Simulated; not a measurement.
A periodic structure is given below.

```
Te Mo
1.0
     3.49399    0.00000    0.00000
    -1.74700    3.02589    0.00000
     0.00000    0.00000   39.62342
Te Mo
8 4
Cartesian
  0.0000 2.0173 7.5090
  0.0000 2.0173 11.1167
  1.7470 1.0086 14.5035
  1.7470 1.0086 18.1144
  0.0000 2.0173 21.5090
  0.0000 2.0173 25.1199
  1.7470 1.0086 28.5067
  1.7470 1.0086 32.1144
  1.7470 1.0086 9.3104
  0.0000 2.0173 16.3090
  1.7470 1.0086 23.3144
  0.0000 2.0173 30.3130
```

Before looking at a picture, describe the arrangement of atoms.

Its composition is Te₂Mo. With Z = 4, the cell contains 8 Te, 4 Mo. Te is linked to three Mo in a trigonal pyramidal arrangement at 2.70 Å. About every Mo there are six Te in a trigonal prismatic arrangement at 2.70 Å. The contacts within bonding distance build Te2Mo layers parallel to (001).

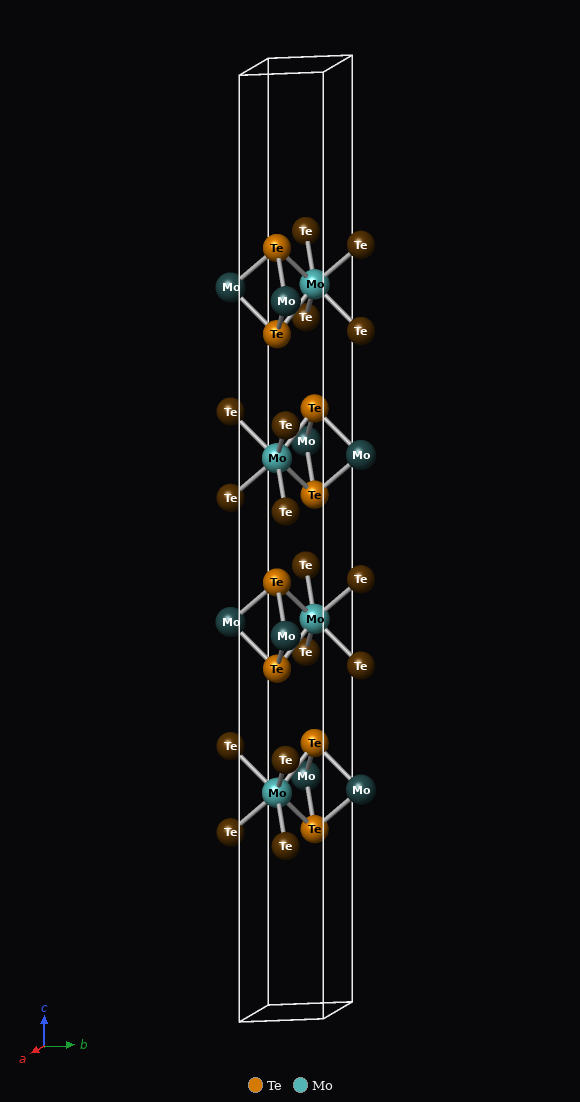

A ball-and-stick rendering, viewed slightly off an axis. The frame is the simulation cell; atoms at its boundary are shown with their periodic copies. The first bonded neighbours in the surrounding cells are also shown, in fainter colours. Colours: tellurium orange, molybdenum teal.

The starting point was a structure based on an entry of the Crystallography Open Database, from which, or from its relaxed cell, a slab was cut. The atoms were relaxed in a fixed cell with DFT PBEsol, scalar-relativistic, plane waves, PAW.

Run time: the PBEsol relaxation behind this (12 atoms in its input) took 2.2 min of wall time on 2 threads of Arm Neoverse V2, with a peak memory of 1.1 GiB. The command was `dft run input.yaml --threads 2 --pin off --max-ram 5120MiB --backend cpu --events-out ev --progress --plain --runs-dir out`. The host was shared with other jobs. The program was a development build.
